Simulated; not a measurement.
System: MgO₂, space group Pa-3 (No. 205).

Input of the run:
```
crystal:
  lattice:
    - [4.8408307519, 0.0, 0.0]
    - [0.0, 4.8408307519, 0.0]
    - [0.0, 0.0, 4.8408307519]
  atoms:
    - { symbol: Mg, position: [0.0, 0.5, 0.5] }
    - { symbol: Mg, position: [0.5, 0.5, 0.0] }
    - { symbol: Mg, position: [0.5, 0.0, 0.5] }
    - { symbol: Mg, position: [0.0, 0.0, 0.0] }
    - { symbol: O, position: [0.4116319358, 0.0883680642, 0.9116319358] }
    - { symbol: O, position: [0.0883680642, 0.9116319358, 0.4116319358] }
    - { symbol: O, position: [0.9116319358, 0.4116319358, 0.0883680642] }
    - { symbol: O, position: [0.5883680642, 0.5883680642, 0.5883680642] }
    - { symbol: O, position: [0.4116319358, 0.4116319358, 0.4116319358] }
    - { symbol: O, position: [0.0883680642, 0.5883680642, 0.9116319358] }
    - { symbol: O, position: [0.9116319358, 0.0883680642, 0.5883680642] }
    - { symbol: O, position: [0.5883680642, 0.9116319358, 0.0883680642] }
basis:
  ecutwfc: 420
kpoints:
  mp_grid: { grid: [6, 6, 6] }
hamiltonian:
  xc: pbesol
scf:
  occupations: { method: fixed }
output:
  eigenvalues: true
phonons:
  method: dfpt
  dielectric: true
  rigid_motions: translations
```

Run as:
```bash
dft run input.yaml --threads 4 --pin off --max-ram 12288MiB --backend cpu --events-out ev --progress --plain --runs-dir out
```

Calculation: infrared-active and silent optical phonons at the zone centre of an insulator with atoms at rest in the given cell, intensity summed over the level, zero macroscopic field, imaginary frequencies are negative; PAW. Level: PBEsol, no spin polarisation.

- wave cutoff: 420 eV
- k mesh: 6×6×6
- occupations: fixed
- pressure: 0 GPa

Describe the result: the infrared spectrum of the zone-centre phonons.

The strongest infrared line is at 417.8 cm⁻¹, followed by 376.6 (45 % of it), 450.9 (33 % of it) and 326.2 (32 % of it).

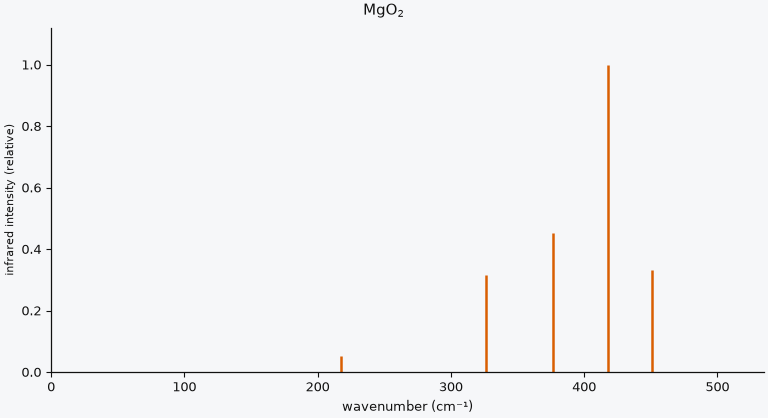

The spectrum is scaled to its strongest line. These are zero-field (TO) frequencies; inactive modes don't show.

Run time: a run of the PBEsol phonon calculation behind this took 2.1 min of wall time on 4 threads of Arm Neoverse V1, with a peak memory of 2.7 GiB. The host was shared with other jobs. The program was a development build.
